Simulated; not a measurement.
The structure in question:

```xyz
8
Lattice="5.2989 0.0000 0.0000 0.0000 5.2989 0.0000 0.0000 0.0000 5.2989" Properties=species:S:1:pos:R:3 pbc="T T T"
Zn    0.0000    0.0000    0.0000
S     1.3247    1.3247    1.3247
Zn    0.0000    2.6494    2.6494
S     1.3247    3.9742    3.9742
Zn    2.6494    0.0000    2.6494
S     3.9742    1.3247    3.9742
Zn    2.6494    2.6494    0.0000
S     3.9742    3.9742    1.3247
```

Q: Characterise the structure given above.

A: The solid is ZnS. The symmetry is that of F-43m (No. 216), on a face-centred cubic lattice. Type of structure: zinc blende (sphalerite type). The cell has 8 atoms, namely 4 Zn, 4 S. The polyhedra are ZnS4 tetrahedra; they share corners. Zn is linked to four S in a tetrahedral arrangement at 2.29 Å. The coordination shell of S holds four Zn in a tetrahedral arrangement at 2.29 Å. The bonds build a three-dimensional framework.

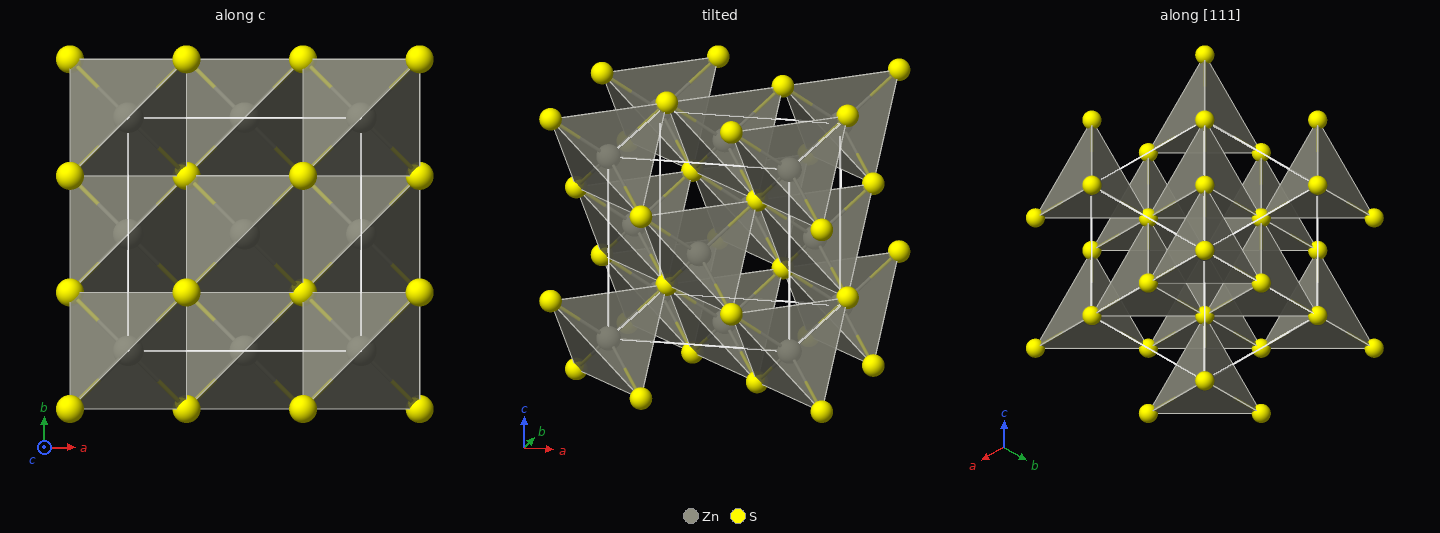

Crystal structure, polyhedral style, seen along the c axis, slightly off an axis and along [111]. One conventional unit cell is framed, with atoms on its boundary repeated. Some atoms of the next cells are drawn as well. Colours: zinc grey, sulfur yellow.

The cell started as a structure as deposited in the Crystallography Open Database. The cell was then strained or its atoms displaced on purpose. The program was used for an electronic-structure calculation on it.

Timing: the run behind this (2 atoms in its input) took 7.3 s of wall time on one thread of Arm Neoverse V1, with a peak memory of 0.47 GiB. The command was `dft run input.yaml --threads 1 --pin off --max-ram 3072MiB --backend cpu --events-out ev --progress --plain --runs-dir out`. The host was shared with other jobs. The program was a development build.
